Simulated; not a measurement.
**Geometry relaxation of GaO2 (part 3 of 3)**

Continued. System: GaO2 (slab, 12 atoms in the cell). Method: DFT PBE, scalar-relativistic, plane waves, PAW, no spin polarisation; cutoff 420 eV, 9×5×1 k-mesh, Gaussian smearing of 0.05 eV. The structure derives from an entry of the Crystallography Open Database. It belongs to a series of runs on one base structure; here: (1 0 0) slab, atoms relaxed.

**Trajectory as extended XYZ, continued**
```
12
Lattice="3.0835 0.0000 0.0000 0.0000 5.8775 0.0000 0.0000 0.0000 21.1466" Properties=species:S:1:pos:R:3:forces:R:3 step=6 energy=-19665.26489 accepted=F
O     0.0000    0.9304    7.5383    0.0000  -7.6614   0.0893
O     0.0000    2.2049    7.6289    0.0000   7.4310   0.2912
Ga    1.5418    2.8095    8.6125    0.0000   1.0557   0.2499
Ga    0.0000    5.9111    9.3293    0.0000  -0.3959  -0.4605
O     1.5418    4.6065    9.1184    0.0000  -0.0530  -0.1523
O     1.5418    1.4205    9.8433    0.0000   0.1093  -0.3758
O     0.0000    0.0319   11.3032    0.0000  -0.1091   0.3752
O     0.0000    2.7234   12.0282    0.0000   0.0526   0.1518
Ga    1.5418    1.4188   11.8172    0.0000   0.3974   0.4610
Ga    0.0000    4.5204   12.5341    0.0000  -1.0586  -0.2502
O     1.5418    5.1251   13.5177    0.0000  -7.4545  -0.2924
O     1.5418    0.5217   13.6082    0.0000   7.6870  -0.0870
12
Lattice="3.0835 0.0000 0.0000 0.0000 5.8775 0.0000 0.0000 0.0000 21.1466" Properties=species:S:1:pos:R:3:forces:R:3 step=7 energy=-19666.53685
O     0.0000    0.7841    7.5532    0.0000   0.5633   0.2081
O     0.0000    2.3109    7.5920    0.0000  -0.5448  -0.0434
Ga    1.5418    2.8222    8.5875    0.0000   0.1586   0.3023
Ga    0.0000    5.8744    9.3662    0.0000   0.1314  -0.2580
O     1.5418    4.5724    9.2134    0.0000  -0.0737  -0.3821
O     1.5418    1.4060    9.7991    0.0000   0.1369   0.1268
O     0.0000    0.0463   11.3475    0.0000  -0.1370  -0.1267
O     0.0000    2.7575   11.9331    0.0000   0.0738   0.3822
Ga    1.5418    1.4555   11.7803    0.0000  -0.1318   0.2579
Ga    0.0000    4.5076   12.5591    0.0000  -0.1578  -0.3023
O     1.5418    5.0189   13.5545    0.0000   0.5471   0.0437
O     1.5418    0.6684   13.5934    0.0000  -0.5661  -0.2086
12
Lattice="3.0835 0.0000 0.0000 0.0000 5.8775 0.0000 0.0000 0.0000 21.1466" Properties=species:S:1:pos:R:3:forces:R:3 step=8 energy=-19666.63942
O     0.0000    0.8685    7.5696    0.0000   0.3174   0.0152
O     0.0000    2.3747    7.6202    0.0000  -0.2864  -0.0180
Ga    1.5418    2.8819    8.6176    0.0000   0.2851   0.1906
Ga    0.0000    5.9446    9.3458    0.0000  -0.1235  -0.1946
O     1.5418    4.6540    9.1556    0.0000  -0.1727  -0.2745
O     1.5418    1.4648    9.8255    0.0000  -0.0631   0.1094
O     0.0000   -0.0125   11.3211    0.0000   0.0631  -0.1095
O     0.0000    2.6759   11.9910    0.0000   0.1727   0.2745
Ga    1.5418    1.3853   11.8008    0.0000   0.1233   0.1946
Ga    0.0000    4.4480   12.5290    0.0000  -0.2847  -0.1905
O     1.5418    4.9551   13.5264    0.0000   0.2877   0.0182
O     1.5418    0.5839   13.5770    0.0000  -0.3189  -0.0154
12
Lattice="3.0835 0.0000 0.0000 0.0000 5.8775 0.0000 0.0000 0.0000 21.1466" Properties=species:S:1:pos:R:3:forces:R:3 step=9 energy=-19666.67481
O     0.0000    0.9235    7.5592    0.0000  -0.0705  -0.0190
O     0.0000    2.4041    7.6407    0.0000   0.0803   0.0026
Ga    1.5418    2.9091    8.6428    0.0000  -0.1678   0.1246
Ga    0.0000    5.9627    9.3003    0.0000  -0.0189   0.2000
O     1.5418    4.6856    9.0681    0.0000   0.1462  -0.0152
O     1.5418    1.4841    9.8625    0.0000   0.1559  -0.2534
O     0.0000   -0.0318   11.2840    0.0000  -0.1560   0.2535
O     0.0000    2.6443   12.0785    0.0000  -0.1461   0.0152
Ga    1.5418    1.3672   11.8463    0.0000   0.0192  -0.2001
Ga    0.0000    4.4208   12.5037    0.0000   0.1673  -0.1246
O     1.5418    4.9258   13.5059    0.0000  -0.0809  -0.0027
O     1.5418    0.5288   13.5873    0.0000   0.0714   0.0191
12
Lattice="3.0835 0.0000 0.0000 0.0000 5.8775 0.0000 0.0000 0.0000 21.1466" Properties=species:S:1:pos:R:3:forces:R:3 step=10 energy=-19666.68167
O     0.0000    0.9378    7.5608    0.0000  -0.0164   0.0428
O     0.0000    2.4231    7.6419    0.0000   0.0035   0.0515
Ga    1.5418    2.9206    8.6503    0.0000  -0.0048  -0.0571
Ga    0.0000    5.9741    9.3109    0.0000  -0.0176  -0.0448
O     1.5418    4.7048    9.0697    0.0000   0.0023   0.0025
O     1.5418    1.4931    9.8514    0.0000  -0.0031   0.0331
O     0.0000   -0.0408   11.2952    0.0000   0.0032  -0.0330
O     0.0000    2.6251   12.0768    0.0000  -0.0024  -0.0025
Ga    1.5418    1.3558   11.8356    0.0000   0.0176   0.0448
Ga    0.0000    4.4093   12.4962    0.0000   0.0048   0.0571
O     1.5418    4.9068   13.5046    0.0000  -0.0035  -0.0514
O     1.5418    0.5145   13.5857    0.0000   0.0163  -0.0428
12
Lattice="3.0835 0.0000 0.0000 0.0000 5.8775 0.0000 0.0000 0.0000 21.1466" Properties=species:S:1:pos:R:3:forces:R:3 step=11 energy=-19666.68246
O     0.0000    0.9317    7.5654    0.0000   0.0008   0.0074
O     0.0000    2.4168    7.6456    0.0000  -0.0009   0.0033
Ga    1.5418    2.9163    8.6488    0.0000   0.0107   0.0036
Ga    0.0000    5.9673    9.3109    0.0000   0.0100   0.0175
O     1.5418    4.7015    9.0687    0.0000  -0.0227  -0.0136
O     1.5418    1.4941    9.8549    0.0000  -0.0081  -0.0022
O     0.0000   -0.0418   11.2916    0.0000   0.0081   0.0021
O     0.0000    2.6283   12.0778    0.0000   0.0227   0.0136
Ga    1.5418    1.3626   11.8356    0.0000  -0.0099  -0.0174
Ga    0.0000    4.4135   12.4977    0.0000  -0.0107  -0.0035
O     1.5418    4.9130   13.5009    0.0000   0.0009  -0.0033
O     1.5418    0.5206   13.5812    0.0000  -0.0008  -0.0074
12
Lattice="3.0835 0.0000 0.0000 0.0000 5.8775 0.0000 0.0000 0.0000 21.1466" Properties=species:S:1:pos:R:3:forces:R:3 step=12 energy=-19666.68255
O     0.0000    0.9302    7.5677    0.0000  -0.0028  -0.0023
O     0.0000    2.4153    7.6470    0.0000  -0.0018  -0.0003
Ga    1.5418    2.9154    8.6493    0.0000  -0.0033  -0.0011
Ga    0.0000    5.9660    9.3129    0.0000   0.0042  -0.0006
O     1.5418    4.6993    9.0686    0.0000   0.0020  -0.0001
O     1.5418    1.4924    9.8547    0.0000   0.0051   0.0009
O     0.0000   -0.0400   11.2919    0.0000  -0.0051  -0.0008
O     0.0000    2.6305   12.0780    0.0000  -0.0020   0.0001
Ga    1.5418    1.3639   11.8337    0.0000  -0.0042   0.0005
Ga    0.0000    4.4145   12.4973    0.0000   0.0033   0.0011
O     1.5418    4.9146   13.4995    0.0000   0.0018   0.0003
O     1.5418    0.5221   13.5789    0.0000   0.0027   0.0023
```

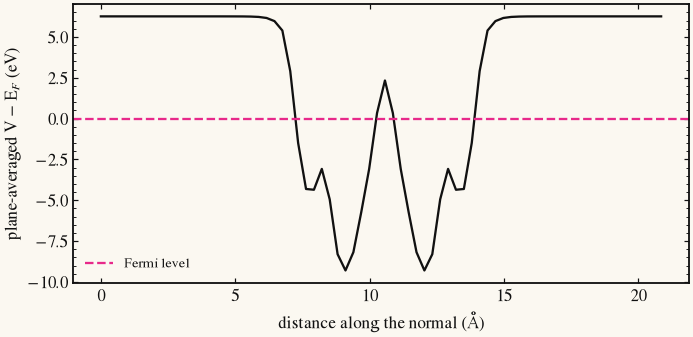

**Figure 1.** Plane average of the electrostatic potential energy of an electron across the cell, from the Fermi level. The vacuum level lies 6.26 eV above the Fermi level.

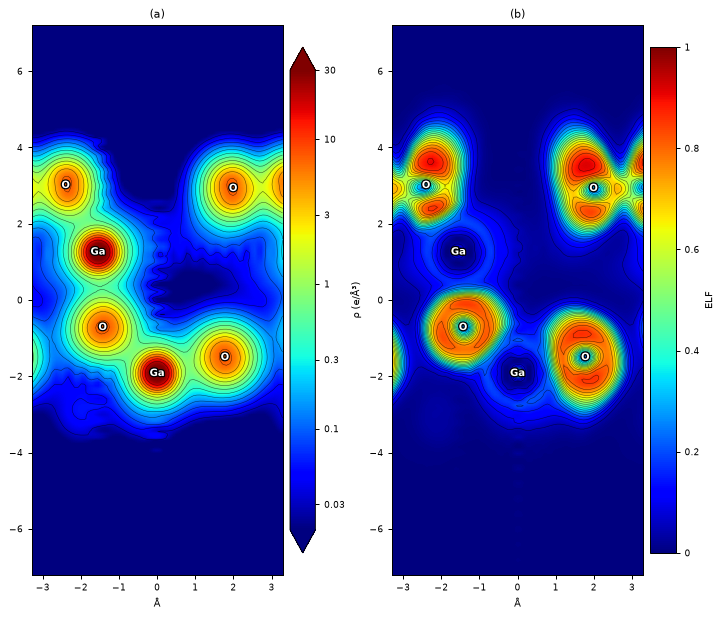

**Figure 2.** (a) valence electron density; (b) electron localisation function on the (100) plane of the calculation cell, a cut from vacuum to vacuum. Atoms in the plane: Ga and O. Ga–O (1.83 Å): ρ is about 0.85 e/Å³ halfway; the ELF is about 0.40 at the midpoint. Ga–O (1.98 Å): ρ is about 0.6 e/Å³ halfway; the ELF is about 0.35 at the midpoint. The density dies away to nearly zero in the vacuum. The plotted fields are those of the smooth pseudo-waves, so they aren't physical inside the PAW spheres.

The run was set up as follows.

**Input**
```yaml
crystal:
  lattice:
    - [3.0835130495, 0.0, 0.0]
    - [0.0, 5.8775340161, 0.0]
    - [0.0, 0.0, 21.146552697]
  atoms:
    - { symbol: O, position: [0.0, 0.0077119669, 0.3546677375] }
    - { symbol: O, position: [0.0, 0.4903534139, 0.359223088] }
    - { symbol: Ga, position: [0.5, 0.498625346, 0.4083955294] }
    - { symbol: Ga, position: [0.0, 0.9836735828, 0.4476424389] }
    - { symbol: O, position: [0.5, 0.7761782761, 0.4504964621] }
    - { symbol: O, position: [0.5, 0.2262054227, 0.4563404912] }
    - { symbol: O, position: [0.0, 0.0208926485, 0.5436595088] }
    - { symbol: O, position: [0.0, 0.4709197952, 0.5495035379] }
    - { symbol: Ga, position: [0.5, 0.2634244884, 0.5523575611] }
    - { symbol: Ga, position: [0.0, 0.7484727253, 0.5916044706] }
    - { symbol: O, position: [0.5, 0.7567446573, 0.640776912] }
    - { symbol: O, position: [0.5, 0.2393861043, 0.6453322625] }
basis:
  ecutwfc: 420
kpoints:
  mp_grid: { grid: [9, 5, 1] }
hamiltonian:
  xc: pbe
scf:
  occupations: { method: gaussian, width: 0.05 }
output:
  forces: true
  eigenvalues: true
  write_density: true
  write_potential: true
  elf: true
  volumetric_format: npy
relax:
  adjacent_minimum: "off"
  f_tol: 0.02
  max_steps: 60
efield:
  axis: 3
  dipole_correction: true
  ramp_width: 0.04
```

Launched with:
```bash
dft run input.yaml --threads 1 --pin off --max-ram 2560MiB --backend cpu --events-out ev --progress --plain --runs-dir out
```

**Key numbers**

```csv
quantity,value
outcome,converged
electrons treated,100
free energy,−19666.6825 eV
"vacuum level above the Fermi level, top face",6.26 eV
"vacuum level above the Fermi level, bottom face",6.26 eV
Fermi energy,−1.165 eV
gap on the k-point mesh,1.37 eV
final volume,383.25 Å³
vacuum level above the Fermi level (upper face),6.26 eV
largest force (length of the vector) at the end,0.005 eV/Å
hardware,"1 thread of Intel Xeon @ 2.50GHz (Skylake/Cascade Lake), 192 GiB of memory available, shared host"
wall time,11 min
peak memory,0.73 GiB
```

**Remarks**

Warnings of the run: the exchange-correlation potential is rough where the density is thin.
